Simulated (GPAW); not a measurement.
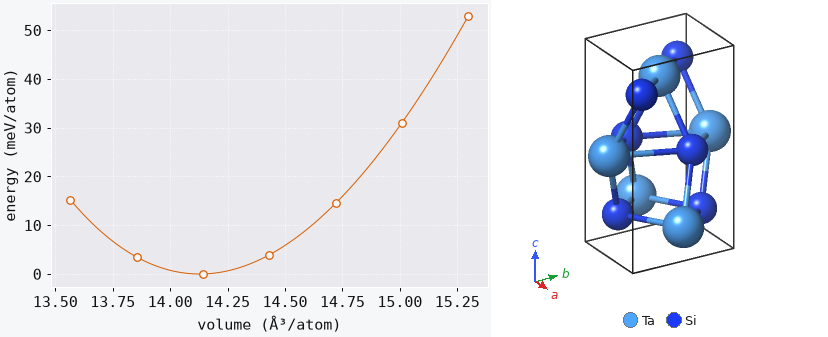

The figure shows the energy against volume for TaSi₂, space group P6_222 (No. 180). The conventional cell is drawn beside the plot.

The given structure:
```xyz
9
Lattice="4.7800 0.0000 0.0000 -2.3900 4.1396 0.0000 0.0000 0.0000 6.5640" Properties=species:S:1:pos:R:3 pbc="T T T"
Ta   -1.1950    2.0698    1.0940
Ta    1.1950    2.0698    5.4700
Ta    2.3900    0.0000    3.2820
Si    1.1949    0.6899    1.0940
Si   -1.1951    3.4497    5.4700
Si    2.3900    2.7599    3.2820
Si    1.1951    3.4497    1.0940
Si    3.5851    0.6899    5.4700
Si    0.0000    1.3797    3.2820
```

Method: PAW DFT in plane waves, on a grid or in atomic orbitals, no spin polarisation; energies at scaled volumes of the given cell, shape and fractions fixed, counted from the fit's minimum, third-order Birch-Murnaghan fit (GPAW 26.7.0). Level: LDA.

k mesh 4×4×3; occupations Fermi–Dirac; smearing width 0.05 eV; potentials GPAW PAW data sets (gpaw data 1.2.1); wave cutoff 600 eV; program settings basis pw.

Question: How stiff is the solid, and where is its volume at rest?

Answer: A third-order Birch–Murnaghan fit gives V0 = 14.13 Å³/atom, B0 = 202 GPa and B′ = 4.3.

Note: the atomic fractions, and in a volume scan the shape, are frozen while scaling, which makes layered, chain and framework solids too stiff.

The LDA equation of state behind this (9 atoms in its input) took 11 min (wall time) on one thread of Arm Neoverse V1. The host was shared with other jobs, which can slow a run.
